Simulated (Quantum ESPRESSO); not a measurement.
**A series of single points on Cr**

System: Cr (Im-3m, 1 atom in the cell).
Method: Kohn-Sham DFT of a periodic cell, PBE, SSSP 1.3 efficiency PBE, spin-polarised (Quantum ESPRESSO 7.5).

The 7 runs differ only in the geometry, by an even scaling of the cell at fixed fractional positions. The structure derives from a Materials Project entry.

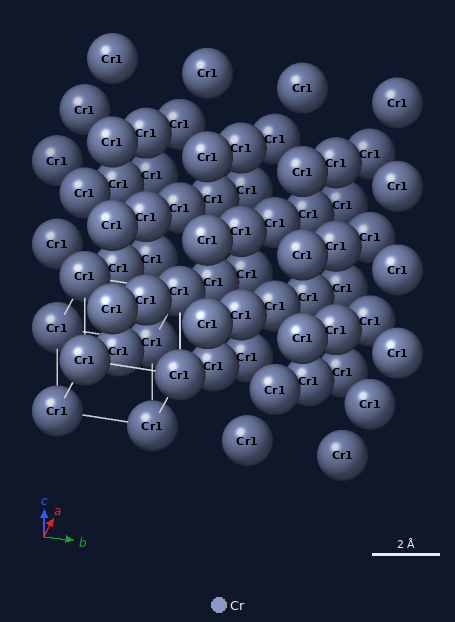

Figure 1. The structure of run 4 (spheres-only view of the cell 2 times as large as that of the calculation, set on its symmetry axes, repeated 2 × 3 × 3, seen at an oblique angle; atoms are numbered from 1 in the order of the input).

### The input of run 4
```
&CONTROL
  calculation = 'scf'
  prefix = 'pwscf'
  outdir = './tmp'
  pseudo_dir = './pseudo'
  tprnfor = .true.
  tstress = .true.
  disk_io = 'low'
/
&SYSTEM
  ibrav = 0
  nat = 1
  ntyp = 1
  ecutwfc = 55
  ecutrho = 440
  nbnd = 16
  occupations = 'smearing'
  smearing = 'fd'
  degauss = 0.00367493
  nspin = 2
  starting_magnetization(1) = 0.2143
/
&ELECTRONS
  conv_thr = 2d-10
  electron_maxstep = 120
  mixing_beta = 0.3
/
ATOMIC_SPECIES
Cr    51.9961 cr_pbe_v1.5.uspp.F.UPF
CELL_PARAMETERS angstrom
  -1.4844496776    1.4844496776    1.4844496776
   1.4844496776   -1.4844496776    1.4844496776
   1.4844496776    1.4844496776   -1.4844496776
ATOMIC_POSITIONS crystal
Cr     0.0000000000    0.0000000000    0.0000000000
K_POINTS automatic
12 12 12 0 0 0
```

### File pp_density.in of run 4
```
&INPUTPP
  prefix = 'pwscf'
  outdir = './tmp'
  filplot = 'density.dat'
  plot_num = 0
/
&PLOT
  nfile = 1
  filepp(1) = 'density.dat'
  iflag = 3
  output_format = 6
  fileout = 'density.cube'
/
```

### File pp_potential.in of run 4
```
&INPUTPP
  prefix = 'pwscf'
  outdir = './tmp'
  filplot = 'potential.dat'
  plot_num = 11
/
&PLOT
  nfile = 1
  filepp(1) = 'potential.dat'
  iflag = 3
  output_format = 6
  fileout = 'potential.cube'
/
```

### File pp_spin.in of run 4
```
&INPUTPP
  prefix = 'pwscf'
  outdir = './tmp'
  filplot = 'spin.dat'
  plot_num = 6
/
&PLOT
  nfile = 1
  filepp(1) = 'spin.dat'
  iflag = 3
  output_format = 6
  fileout = 'spin.cube'
/
```

Command:
```bash
OMP_NUM_THREADS=1 pw.x -in pw.in > pw.out
OMP_NUM_THREADS=1 pp.x -in pp_density.in > pp_density.out
OMP_NUM_THREADS=1 pp.x -in pp_potential.in > pp_potential.out
OMP_NUM_THREADS=1 pp.x -in pp_spin.in > pp_spin.out
```

Run 2 has the same physical settings and fractional positions; its lattice vectors (Å) are:
```
  -1.464387    1.464387    1.464387
   1.464387   -1.464387    1.464387
   1.464387    1.464387   -1.464387
```

### Results, with one run withheld

| run | volume per atom (Å³) | free energy per atom, from the lowest run given (meV) | pressure (GPa) |
| --- | --- | --- | --- |
| 1 | 12.299 | 0.00 | −14.52 |
| 2 | 12.561 | ? | ? |
| 3 | 12.823 | 59.74 | −21.83 |
| 4 | 13.084 | 97.86 | −24.83 |
| 5 | 13.346 | 140.64 | −27.52 |
| 6 | 13.608 | 187.54 | −29.89 |
| 7 | 13.870 | 238.06 | −31.98 |

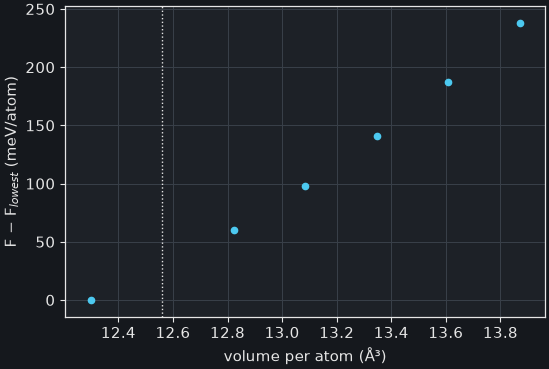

Figure 2. Free energy per atom of the runs given; the dotted line marks run 2.

Fit the runs given and predict run 2.

A cubic polynomial in V^(−2/3) (the Birch–Murnaghan form), fitted to the 6 runs given, misses them by at most 0.04 meV per atom. With x = V^(−2/3) − 0.17945 Å⁻², it reads F = 108.96 − 17561 x + 5.1745e+05 x² + 9.4043e+05 x³ (meV per atom). At run 2 it gives 26.87 meV per atom, and the run itself gives 26.91. The slope of the fit gives a pressure −dF/dV of −18.36 GPa there, and the run prints −18.39 GPa. The fit has no minimum inside this range.

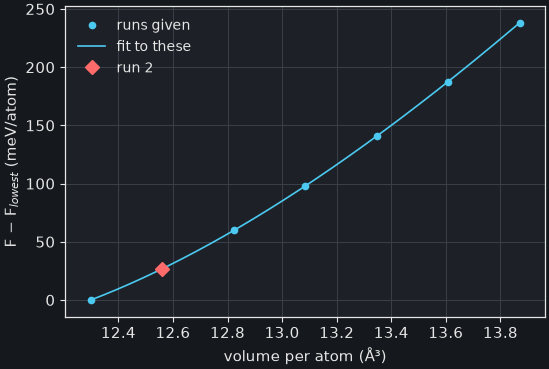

Figure 3. The fit and the withheld run.

### Some lines of the output (run 2)
```
[...]
     total energy              =    -175.48494071 Ry
     total energy              =    -175.47873569 Ry
     total energy              =    -175.48827641 Ry
     total energy              =    -175.48907674 Ry
     total energy              =    -175.48922385 Ry
     total energy              =    -175.48923427 Ry
     total energy              =    -175.48923771 Ry
     total energy              =    -175.48923789 Ry
     total energy              =    -175.48923792 Ry
     the Fermi energy is    17.6297 ev
!    total energy              =    -175.48923793 Ry
     The total energy is F=E-TS. E is the sum of the following terms:
     Computing stress (Cartesian axis) and pressure
          total   stress  (Ry/bohr**3)                   (kbar)     P=     -183.87
```

Notes on the run: negative rho.

Timing: 7 timed runs behind this (PBE single point) took 35 to 52 s of wall time each (median 40 s), on one thread of AMD EPYC 7R43 (Zen 3). The hosts were shared, so the times are rough.
